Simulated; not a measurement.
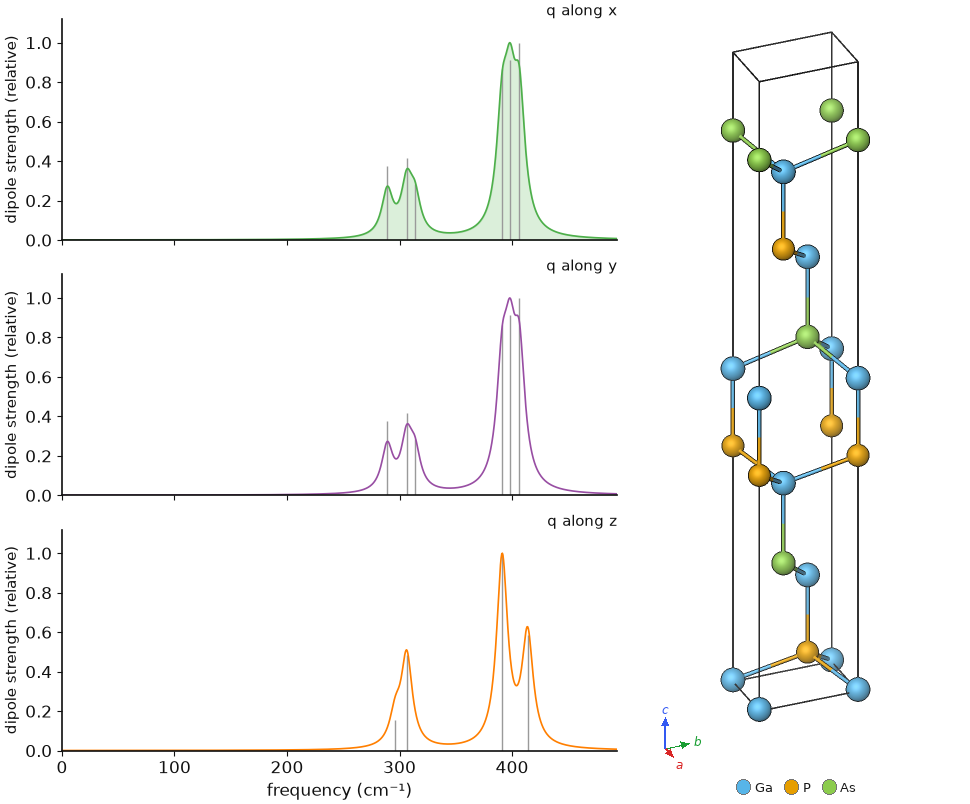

Figure. Polar optical modes, transverse and longitudinal, for each direction of approach to the zone centre for Ga₂AsP, space group R3m (No. 160). Lines are broadened by Lorentzians of 12 cm⁻¹ full width; each panel is scaled to its strongest line. The conventional cell is drawn beside the plot.

Along x the polar lines lie at 289.1, 306.4, 313.7, 391.2, 398.2, 406.5 cm⁻¹; along y the polar lines lie at 289.1, 306.4, 313.7, 391.2, 398.2, 406.5 cm⁻¹; along z the polar lines lie at 296.3, 306.4, 391.2, 413.8 cm⁻¹ (lines above 2 % of the strongest).

How it was computed, with an electronic-structure code: optical phonons of an insulator on the approach to the zone centre along x, y and z with the field of polar modes, imaginary frequencies are negative; plane waves with PAW datasets. Level: PBEsol, no spin polarisation.

```tsv
setting	value
wave cutoff	420 eV
k mesh	12×12×12
occupations	fixed
pressure	10 GPa
```

The given structure:
```yaml
crystal:
  lattice:
    - [1.89447, 1.09377, 6.19321]
    - [-1.89447, 1.09377, 6.19321]
    - [0.00000, -2.18755, 6.19321]
  atoms:
    - { symbol: Ga, position: [0.99733, 0.99733, 0.99733] }
    - { symbol: Ga, position: [0.50277, 0.50277, 0.50277] }
    - { symbol: P, position: [0.62542, 0.62542, 0.62542] }
    - { symbol: As, position: [0.12448, 0.12448, 0.12448] }
```

Caveats: response not fully shown to be converged on the k mesh.

Input of the run:
```
crystal:
  lattice:
    - [1.8944713427, 1.0937735397, 6.1932055641]
    - [-1.8944713427, 1.0937735397, 6.1932055641]
    - [0.0, -2.1875470794, 6.1932055641]
  atoms:
    - { symbol: Ga, position: [0.9973261318, 0.9973261318, 0.9973261318] }
    - { symbol: Ga, position: [0.5027691487, 0.5027691487, 0.5027691487] }
    - { symbol: P, position: [0.6254233789, 0.6254233789, 0.6254233789] }
    - { symbol: As, position: [0.1244813309, 0.1244813309, 0.1244813309] }
basis:
  ecutwfc: 420
kpoints:
  mp_grid: { grid: [12, 12, 12] }
hamiltonian:
  xc: pbesol
scf:
  occupations: { method: fixed }
output:
  eigenvalues: true
phonons:
  method: dfpt
  dielectric: true
  rigid_motions: translations
  eigenvectors: true
```

Launched with:
```bash
dft run input.yaml --threads 2 --pin off --max-ram 6144MiB --backend cpu --events-out ev --progress --plain --runs-dir out
```

Cost: a run of the PBEsol phonon calculation behind this took 17 min on 2 threads of Arm Neoverse V2, with a peak memory of 4.4 GiB. The host was shared with other jobs. The program was a development build.
